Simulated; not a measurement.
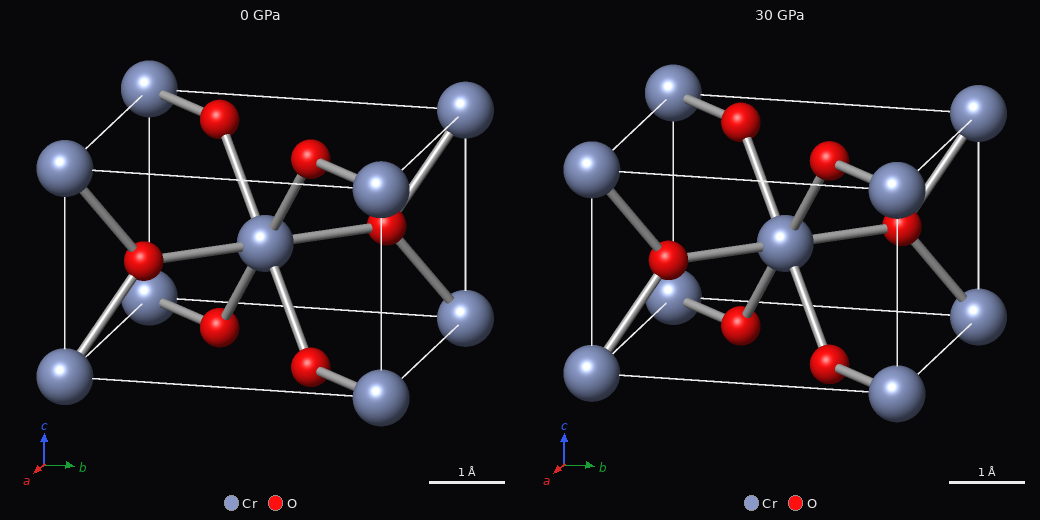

CrO₂, rutile, space group P4₂/mnm (No. 136), relaxed (cell and atoms) under a series of hydrostatic pressures; the conventional cell is drawn at the lowest and the highest, to one scale (sticks follow a distance rule). The start was a structure as deposited in the Crystallography Open Database.

Alike in all runs: unnamed code; functional PBEsol; potentials built-in PAW; cutoff 420 eV; k mesh 6 × 6 × 9 on the run's cell of 6 atoms; occupations fermi-dirac, width 0.05 eV; collinear spin, ferromagnetic start; no spin-orbit coupling.

| pressure (GPa) | volume (Å³/atom) | a (Å) | c (Å) | moment (μB/atom) |
| --- | --- | --- | --- | --- |
| 0.0 | 9.285 | 4.393 | 2.887 | 0.67 |
| 2.0 | ? | ? | ? | ? |
| 5.0 | 9.114 | 4.361 | 2.875 | 0.67 |
| 10.0 | 8.959 | 4.333 | 2.863 | 0.67 |
| 20.0 | 8.687 | 4.283 | 2.842 | 0.67 |
| 30.0 | 8.454 | 4.240 | 2.822 | 0.67 |

**Fit a third-order Birch-Murnaghan equation to the rows given and use it to fill in the volume that is left out.**

The fit gives V0 = 9.28 Å³/atom, B0 = 257 GPa and B0′ = 4.6, which puts the volume at 2.0 GPa at 9.21 Å³/atom. The run gave volume 9.214 Å³/atom; a 4.380 Å; c 2.882 Å; moment 0.67 μB/atom.

**Which axis yields most up to 30 GPa?**

The a axis: a −3.5 %, c −2.3 %, against −8.9 % in volume.

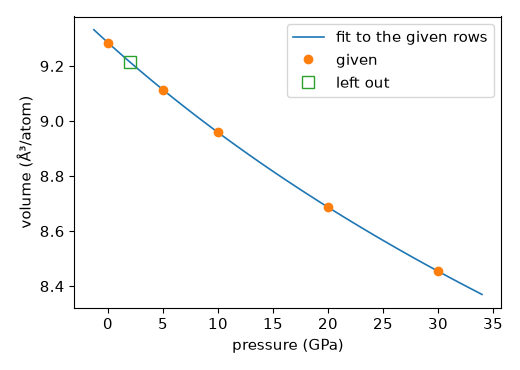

Volume against pressure, with the fit. The structure was kept in its own symmetry, so a change to another phase within this range wouldn't be seen.

Caveat: the plane-wave basis is chosen anew once the cell has moved, so the energies of steps on either side of that aren't comparable; the pressure holds a Pulay correction of +1.0 GPa for the finite cutoff; only a ferromagnetic start was run, and an antiferromagnetic order may lie lower in energy.

Cost: 6 timed runs behind this (PBEsol cell relaxation; inputs of 6 atoms) took 87 s to 2 min of wall time each (median 96 s), on one thread of Intel Xeon at 2.3 GHz. Launch command: `dft run input.yaml --threads 1 --pin off --max-ram 3584MiB --backend cpu --events-out ev --progress --plain --runs-dir out`. The hosts were shared, so the times are rough. The program was a development build.
